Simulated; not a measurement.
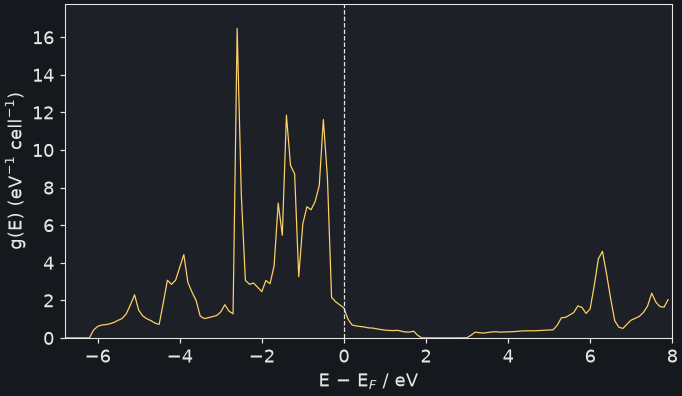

Density of states. Energies are counted from the Fermi level.

This input was run:

```yaml
crystal:
  lattice:
    - [-2.254859, 2.254859, 6.859903]
    - [2.254859, -2.254859, 6.859903]
    - [2.254859, 2.254859, -6.859903]
  atoms:
    - { symbol: Cu, position: [0.0, 0.0, 0.0] }
    - { symbol: Cl, position: [0.0, 0.5, 0.5] }
    - { symbol: Cl, position: [0.5, 0.0, 0.5] }
hamiltonian:
  xc: pbesol
  pseudopotentials: { kind: paw }
kpoints:
  mp_grid: { grid: [8, 8, 8] }
scf:
  occupations: { method: fermi_dirac, width: 0.05 }
  n_extra_bands: 7
output:
  forces: true
  stress: true
  eigenvalues: true
  dos: { projected: false, de: 0.05, nscf_kmesh: { grid: [12, 12, 12] } }
```

System: CuCl₂, space group I4/mmm, 3 atoms in the primitive cell.

PBEsol, built-in PAW, no spin polarisation, no spin-orbit coupling, 8×8×8 k mesh in the self-consistent step, 420 eV cutoff, Fermi-Dirac smearing of 0.05 eV.

Q: Metal or insulator, and how many states lie at the Fermi level?

A: It is a metal. The density of states is about 1.5 per eV and cell at the Fermi level (mean within 0.1 eV) and changes fast nearby: within 0.3 eV it runs from 0.63 to 2.2 per eV and cell.

The density of states comes from the program's own step for it, whose mesh and broadening can differ from those of the self-consistent step. An odd number of electrons without spin polarisation forces a metal; a magnetic or distorted state may lie lower. The run has no spin polarisation, though such a crystal can be magnetic. Semilocal functionals often make such compounds metallic where correlation or magnetic order opens a gap, which also shifts bond lengths. The PAW data sets were made with another functional. Most measured crystals of this composition in the Crystallography Open Database have another space group (No. 12).

The run behind this (3 atoms in its input) took 14 s of wall time on 2 threads of Arm Neoverse V1, with a peak memory of 0.52 GiB. Launch command: `dft run input.yaml --threads 2 --pin off --max-ram 5632MiB --backend cpu --events-out ev --progress --plain --runs-dir out`. The host was shared, and the program was a development build.
